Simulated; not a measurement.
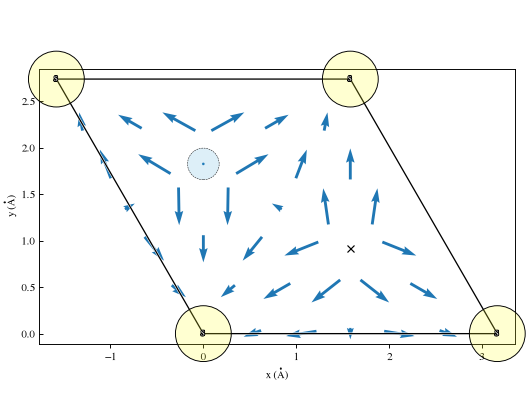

N on a two-dimensional sheet of WS₂ (12 atoms of substrate and one adsorbate in a 2 × 2 cell). N is moved over the surface cell; relaxed at each place: the height of the adsorbate's atoms; substrate rigid; the origin of the map has the adsorbate above S9. Places are given modulo a cell vector. The map is drawn in real space over the plane of the surface. The grid has 6 × 6 points; 9 points were computed and 26 follow by symmetry. At 1 point there is no value. Places are given in fractions of the 1 × 1 surface cell. Theory: DFT PBE+D3(BJ), scalar-relativistic, plane waves, PAW. Settings: cutoff 420 eV, k-mesh 6×6×1, gaussian smearing 0.05 eV, spin-polarised.

Drawn: crosses at grid points without a value, arrows along the force (downhill), their lengths compressed, labelled circles for the atoms of the top layer and small ones for the second layer, the outline of one cell of the plane.

The arrows alone are given. Where is the energy lowest?

Answer. The arrows converge at the top site over a surface S atom, (0/6, 0/6) of the cell vectors (read from the interpolated surface).

The energy map of the same scan:

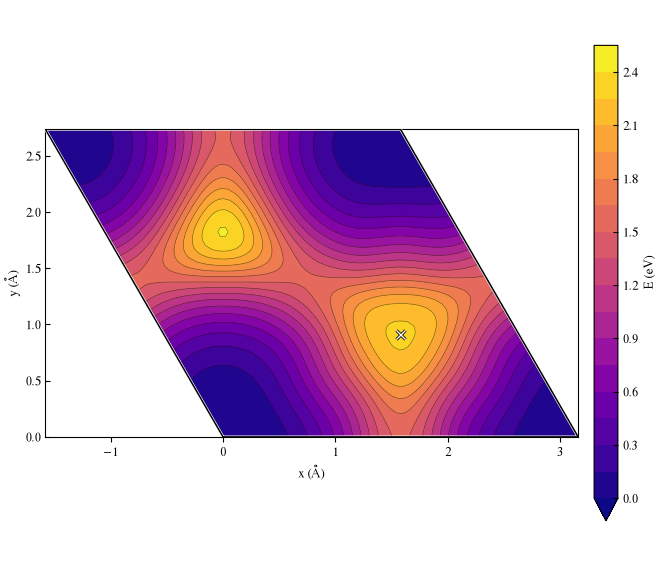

Energies are in eV, from the lowest grid point; between grid points the surface is interpolated.

PAW datasets: the set soft_1.

Time and hardware: the run behind this (13 atoms in its input) needed 27 min (wall time) on 4 threads of Arm Neoverse V2. The command was `dft run input.yaml --threads 4 --pin off --max-ram 12288MiB --backend cpu --events-out ev --progress --plain --runs-dir out`. The host was shared, so the time is rough. The program was a development build.
